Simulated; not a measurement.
ZnSb

```yaml
crystal:
  lattice:
    - [6.15339, 0.00000, 0.00000]
    - [0.00000, 7.66928, 0.00000]
    - [0.00000, 0.00000, 8.05810]
  atoms:
    - { symbol: Zn, position: [0.45970, 0.10519, 0.87351] }
    - { symbol: Zn, position: [0.04030, 0.89481, 0.37351] }
    - { symbol: Zn, position: [0.95970, 0.39481, 0.12649] }
    - { symbol: Zn, position: [0.54030, 0.60519, 0.62649] }
    - { symbol: Zn, position: [0.54030, 0.89481, 0.12649] }
    - { symbol: Zn, position: [0.95970, 0.10519, 0.62649] }
    - { symbol: Zn, position: [0.04030, 0.60519, 0.87351] }
    - { symbol: Zn, position: [0.45970, 0.39481, 0.37351] }
    - { symbol: Sb, position: [0.14282, 0.08426, 0.11036] }
    - { symbol: Sb, position: [0.35718, 0.91574, 0.61036] }
    - { symbol: Sb, position: [0.64282, 0.41574, 0.88964] }
    - { symbol: Sb, position: [0.85718, 0.58426, 0.38964] }
    - { symbol: Sb, position: [0.85718, 0.91574, 0.88964] }
    - { symbol: Sb, position: [0.64282, 0.08426, 0.38964] }
    - { symbol: Sb, position: [0.35718, 0.58426, 0.11036] }
    - { symbol: Sb, position: [0.14282, 0.41574, 0.61036] }
```

Space group Pbca.

Computed with DFT PBEsol, spin-orbit coupling, plane waves, PAW.

> What can the converged valence pseudo-density and electron localisation function tell about the bonding?

Zn–Sb (2.65 Å): ρ is about 0.38 e/Å³ halfway; the ELF peaks at about 0.65 between the atoms.

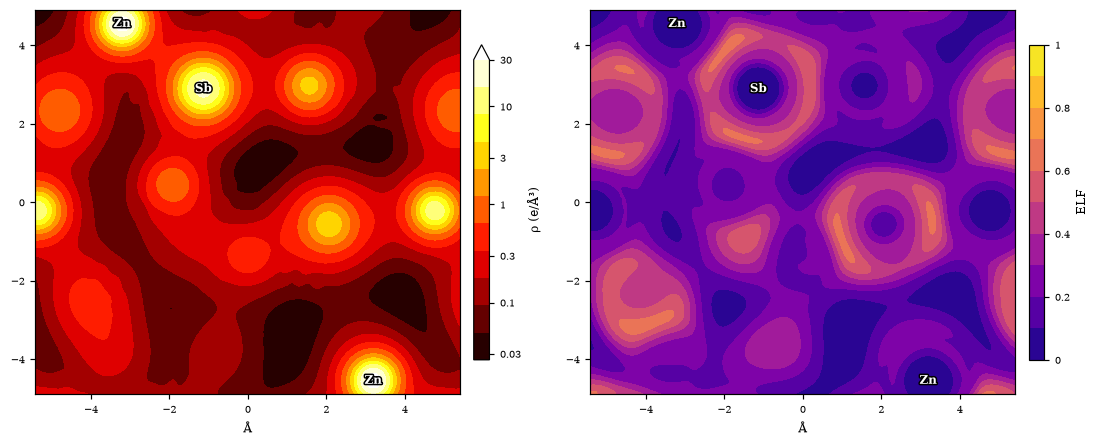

Computed valence pseudo-density and electron localisation function on the (111) plane of the conventional cell, in this order. Atoms just off the plane (Zn, 0.3 Å away and Sb, 0.6 Å away) can leave unmarked features too.

Core electrons are frozen (PAW), and the valence fields are smoothed inside the atomic spheres.

Cost: the PBEsol single point with spin-orbit coupling behind this (16 atoms in its input) needed 40 min of wall time on 8 threads of AMD EPYC (Zen 3), with a peak memory of 20 GiB. The command was `dft run input.yaml --threads 8 --pin off --max-ram 22528MiB --backend cpu --events-out ev --progress --plain --runs-dir out`. The host was shared with other jobs. The program was a development build.
